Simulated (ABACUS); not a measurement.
## InP: geometry relaxation (part 1 of 3)

InP (2 atoms in the cell), computed with Kohn-Sham DFT of a periodic cell, PBE, PseudoDojo NC SR 0.5 PBE standard, no spin polarisation (ABACUS 3.10.1).

The structure derives from an entry of the Crystallography Open Database.

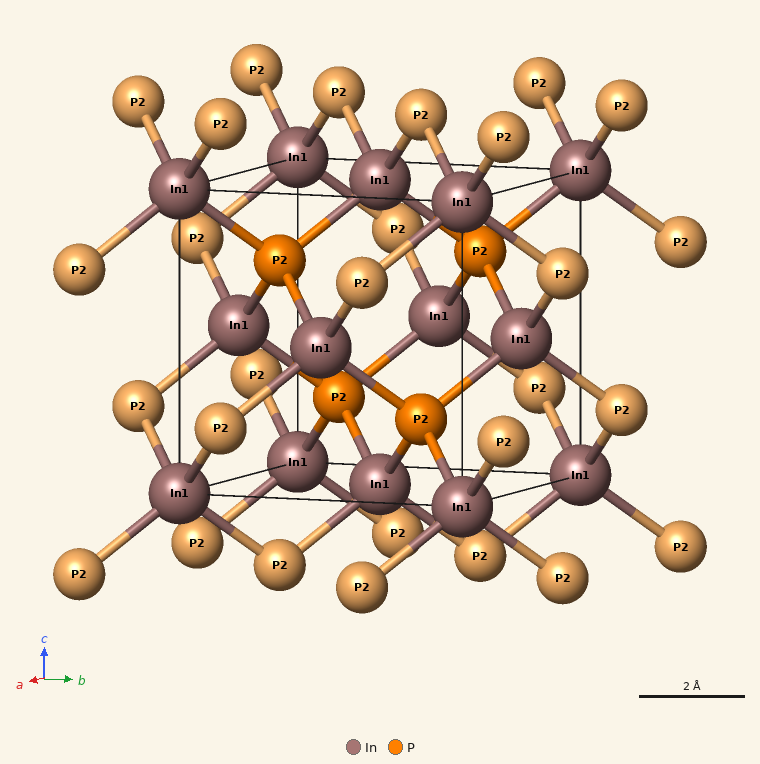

Fig. 1: The starting structure (ball-and-stick view of the cell 4 times as large as that of the calculation, set on its symmetry axes, seen slightly off an axis; neighbours outside the cell are drawn fainter; atoms are numbered from 1 in the order of the input).

## Key numbers

```json
{"quantity": "outcome", "value": "converged"}
{"quantity": "space group (tolerance 0.01 Å)", "value": "F-43m (216)"}
{"quantity": "electrons treated", "value": "18"}
{"quantity": "free energy", "value": "−1997.1181 eV"}
{"quantity": "Fermi energy", "value": "6.766 eV"}
{"quantity": "pressure", "value": "0.00 GPa"}
{"quantity": "final volume", "value": "53.14 Å³"}
{"quantity": "largest force (length of the vector) at the end", "value": "under 0.001 eV/Å"}
{"quantity": "final cell", "value": "a = 4.220 Å, b = 4.220 Å, c = 4.220 Å, α = 60.00°, β = 60.00°, γ = 60.00°"}
{"quantity": "hardware", "value": "4 threads of Intel Xeon @ 2.50GHz (Skylake/Cascade Lake), 16 GiB of memory available, shared host"}
{"quantity": "wall time", "value": "44 s (CPU time 2.9 min)"}
{"quantity": "peak memory", "value": "0.56 GiB"}
```

Points of doubt noted for this run: home made orbitals.

## Input file
```
INPUT_PARAMETERS
suffix              InP
calculation         cell-relax
basis_type          lcao
pseudo_dir          ./
orbital_dir         ./
symmetry            1
dft_functional      pbe
ecutwfc             100
pseudo_rcut         10
nspin               1
nbands              13
ks_solver           genelpa
smearing_method     fd
smearing_sigma      0.00367493
scf_thr             1e-07
scf_nmax            100
mixing_type         broyden
mixing_beta         0.7
cal_force           1
cal_stress          1
out_mul             1
relax_nmax          60
force_thr_ev        0.005
relax_method        cg
out_stru            1
stress_thr          1
```

## File STRU
```
ATOMIC_SPECIES
In 114.8180 In.upf
P 30.9738 P.upf

NUMERICAL_ORBITAL
In_confined-atom_8au_3s3p3d1f.orb
P_confined-atom_7au_3s3p2d1f.orb

LATTICE_CONSTANT
1.8897261246

LATTICE_VECTORS
0.0000000000 2.9305000000 2.9305000000
2.9305000000 0.0000000000 2.9305000000
2.9305000000 2.9305000000 0.0000000000

ATOMIC_POSITIONS
Direct

In
0.0
1
0.0000000000 0.0000000000 0.0000000000 1 1 1

P
0.0
1
0.7500000000 0.7500000000 0.7500000000 1 1 1
```

## File KPT
```
K_POINTS
0
Gamma
7 7 7 0 0 0
```

Launch command:
```bash
OMP_NUM_THREADS=1 mpirun -np 4 abacus > log
```

## The program's output
```
ABACUS v3.10.1

               Atomic-orbital Based Ab-initio Computation at UStc

 ------------------------------------------------------------------------------------

 READING GENERAL INFORMATION
                           global_out_dir = OUT.InP/
                           global_in_card = INPUT
                               pseudo_dir = ./
                              orbital_dir = ./
                                    DSIZE = 4
                                    GSIZE = 1

 READING UNITCELL INFORMATION
                                    ntype = 2
                  lattice constant (Bohr) = 1.88973
              lattice constant (Angstrom) = 1

 READING ATOM TYPE 1
                               atom label = In
                      L=0, number of zeta = 3
                      L=1, number of zeta = 3
                      L=2, number of zeta = 3
                      L=3, number of zeta = 1
             number of atom for this type = 1

 READING ATOM TYPE 2
                               atom label = P
                      L=0, number of zeta = 3
                      L=1, number of zeta = 3
                      L=2, number of zeta = 2
                      L=3, number of zeta = 1
             number of atom for this type = 1

                        TOTAL ATOM NUMBER = 2
DIRECT COORDINATES
    atom                   x                   y                   z     mag                  vx                  vy                  vz
taud_In1            0.0000000000        0.0000000000        0.0000000000  0.0000        0.0000000000        0.0000000000        0.0000000000
taud_P1            0.7500000000        0.7500000000        0.7500000000  0.0000        0.0000000000        0.0000000000        0.0000000000

                          Volume (Bohr^3) = 339.666
                             Volume (A^3) = 50.3332

 Lattice vectors: (Cartesian coordinate: in unit of a_0)
                   +0             +2.9305             +2.9305
              +2.9305                  +0             +2.9305
              +2.9305             +2.9305                  +0
 Reciprocal vectors: (Cartesian coordinate: in unit of 2 pi/a_0)
            -0.170619           +0.170619           +0.170619
            +0.170619           -0.170619           +0.170619
            +0.170619           +0.170619           -0.170619
 The esolver type has been set to : ksdft_lcao

                PAO radial cut off (Bohr) = 10

 Read in pseudopotential file is In.upf
                     pseudopotential type = NC
          exchange-correlation functional = PBE
                 nonlocal core correction = 1
                        valence electrons = 13
                                     lmax = 2
                           number of zeta = 3
                     number of projectors = 6
                           L of projector = 0
                           L of projector = 0
                           L of projector = 1
                           L of projector = 1
                           L of projector = 2
                           L of projector = 2
                PAO radial cut off (Bohr) = 10

 Read in pseudopotential file is P.upf
                     pseudopotential type = NC
          exchange-correlation functional = PBE
                 nonlocal core correction = 1
                        valence electrons = 5
                                     lmax = 2
                           number of zeta = 2
                     number of projectors = 6
                           L of projector = 0
                           L of projector = 0
                           L of projector = 1
                           L of projector = 1
                           L of projector = 2
                           L of projector = 2
     initial pseudo atomic orbital number = 13

 SETUP THE ELECTRONS NUMBER
            electron number of element In = 13
      total electron number of element In = 13
             electron number of element P = 5
       total electron number of element P = 5
            AUTOSET number of electrons:  = 18
                           occupied bands = 9
                                   NLOCAL = 63
                                   NBANDS = 13
                                   NBANDS = 13
                                   NLOCAL = 63

%%%%%%%%%%%%%%%%%%%%%%%%%%%%%%%%%%%%%%%%%%%%%%%%%%%%%%%%%%%%%%%%%%%%%%%%%%%%%%%%%%%%%%%%%%%%%%%%%%%%%%%%%%
 Warning: the number of valence electrons in pseudopotential > 3 for In: [Kr] 4d10 5s2 5p1
 Pseudopotentials with additional electrons can yield (more) accurate outcomes, but may be less efficient.
 If you're confident that your chosen pseudopotential is appropriate, you can safely ignore this warning.
%%%%%%%%%%%%%%%%%%%%%%%%%%%%%%%%%%%%%%%%%%%%%%%%%%%%%%%%%%%%%%%%%%%%%%%%%%%%%%%%%%%%%%%%%%%%%%%%%%%%%%%%%%

 SETUP THE PLANE WAVE BASIS
 energy cutoff for charge/potential (unit:Ry) = 400
            fft grid for charge/potential = [ 50, 50, 50 ]
                        fft grid division = [ 5, 5, 5 ]
        big fft grid for charge/potential = [ 10, 10, 10 ]
                                     nbxx = 300
                                     nrxx = 37500

 SETUP PLANE WAVES FOR CHARGE/POTENTIAL
                    number of plane waves = 45767
                         number of sticks = 1675

 PARALLEL PW FOR CHARGE/POTENTIAL
     PROC   COLUMNS(POT)             PW
        1            419          11441
        2            419          11443
        3            419          11443
        4            418          11440
 --------------- sum -------------------
        4           1675          45767
                            number of |g| = 416
                                  max |g| = 36.0976
                                  min |g| = 0

----------- Double Check Mixing Parameters Begin ------------
mixing_type: broyden
mixing_beta: 0.7
mixing_gg0: 1
mixing_gg0_min: 0.1
mixing_ndim: 8
----------- Double Check Mixing Parameters End ------------

 LATTICE VECTORS: (CARTESIAN COORDINATE: IN UNIT OF A0)
                   +0             +2.9305             +2.9305
              +2.9305                  +0             +2.9305
              +2.9305             +2.9305                  +0
                       right hand lattice = 1
                                   NORM_A = 4.14435
                                   NORM_B = 4.14435
                                   NORM_C = 4.14435
                           ALPHA (DEGREE) = 60
                           BETA  (DEGREE) = 60
                           GAMMA (DEGREE) = 60

 The lattice vectors have been changed (STRU_SIMPLE.cif)

(for optimal symmetric configuration:)
                             BRAVAIS TYPE = 3
                     BRAVAIS LATTICE NAME = 03. Cubic F (face-centered)
                                    ibrav = 3
                                    IBRAV = 3
                                  BRAVAIS = FACE CENTERED CUBIC
                       LATTICE CONSTANT A = 5.861
Original cell was already a primitive cell.
                        ROTATION MATRICES = 48
              PURE POINT GROUP OPERATIONS = 24
                   SPACE GROUP OPERATIONS = 24
                                       C2 = 3
                                       C3 = 8
                                       C4 = 0
                                       C6 = 0
                                       S1 = 6
                                       S3 = 0
                                       S4 = 6
                                       S6 = 0
                              POINT GROUP = T_d
                                       C2 = 3
                                       C3 = 8
                                       C4 = 0
                                       C6 = 0
                                       S1 = 6
                                       S3 = 0
                                       S4 = 6
                                       S6 = 0
               POINT GROUP IN SPACE GROUP = T_d

 SETUP K-POINTS
                                    nspin = 1
                   Input type of k points = Monkhorst-Pack(Gamma)
                                   nkstot = 343
                       right hand lattice = 1
(for reciprocal lattice: )
                             BRAVAIS TYPE = 2
                     BRAVAIS LATTICE NAME = 02. Cubic I (body-centered)
                                    ibrav = 2
                       right hand lattice = 1
(for k-lattice: )
                             BRAVAIS TYPE = 2
                     BRAVAIS LATTICE NAME = 02. Cubic I (body-centered)
                                    ibrav = 2
                       right hand lattice = 1
                        ROTATION MATRICES = 48
                               nkstot_ibz = 20
K-POINTS REDUCTION ACCORDING TO SYMMETRY
     IBZ    DIRECT_X    DIRECT_Y    DIRECT_Z  WEIGHT  ibz2bz
       1  0.00000000  0.00000000  0.00000000  0.0029       0
       2  0.14285714  0.14285714  0.14285714  0.0233       1
       3  0.28571429  0.28571429  0.28571429  0.0233       2
       4  0.42857143  0.42857143  0.42857143  0.0233       3
       5  0.14285714  0.14285714  0.00000000  0.0175       8
       6  0.28571429  0.14285714  0.28571429  0.0700       9
       7  0.42857143  0.28571429  0.42857143  0.0700      10
       8 -0.42857143  0.42857143  0.42857143  0.0700      11
       9  0.42857143  0.28571429  0.28571429  0.0700      12
      10  0.28571429  0.14285714  0.14285714  0.0350      13
      11  0.28571429  0.28571429  0.00000000  0.0175      16
      12  0.42857143  0.42857143  0.14285714  0.0700      17
      13 -0.28571429  0.42857143  0.42857143  0.0700      18
      14 -0.42857143  0.28571429  0.28571429  0.0350      19
      15  0.42857143  0.42857143  0.00000000  0.0175      24
      16 -0.14285714  0.42857143  0.42857143  0.0350      25
      17  0.42857143  0.28571429  0.14285714  0.0700      66
      18 -0.42857143  0.42857143  0.28571429  0.1399      67
      19 -0.42857143  0.42857143  0.14285714  0.0700      74
      20 -0.28571429  0.42857143  0.28571429  0.0700      75

                               nkstot now = 20
[... K-POINTS DIRECT COORDINATES: 20 rows ...]

           k-point number in this process = 20
       minimum distributed K point number = 20
[... stars of the k points ...]

[... K-POINTS CARTESIAN COORDINATES: 20 rows ...]

[... K-POINTS DIRECT COORDINATES: 20 rows ...]

 SETUP PLANE WAVES FOR WAVE FUNCTIONS
     energy cutoff for wavefunc (unit:Ry) = 100
              fft grid for wave functions = [ 50, 50, 50 ]
                    number of plane waves = 7239
                         number of sticks = 499

 PARALLEL PW FOR WAVE FUNCTIONS
     PROC   COLUMNS(POT)             PW
        1            125           1811
        2            125           1811
        3            124           1808
        4            125           1809
 --------------- sum -------------------
        4            499           7239

 SET NONLOCAL PSEUDOPOTENTIAL PROJECTORS
 SET NONLOCAL PSEUDOPOTENTIAL PROJECTORS
 max number of nonlocal projetors among all species is 6

 -------------------------------------------
 STEP OF RELAXATION : 1
 -------------------------------------------

 SETUP SEARCHING RADIUS FOR PROGRAM TO SEARCH ADJACENT ATOMS
                  longest orb rcut (Bohr) = 8
   longest nonlocal projector rcut (Bohr) = 2.42
                     search radius (Bohr) = 20.8
              searching radius is (Bohr)) = 20.8
         searching radius unit is (Bohr)) = 1.89
                         PeriodicBoundary = 1
                        Radius(unit:lat0) = 11
                                   glayer = [ 5, 5, 5 ]
                             glayer_minus = [ 4, 4, 4 ]
```
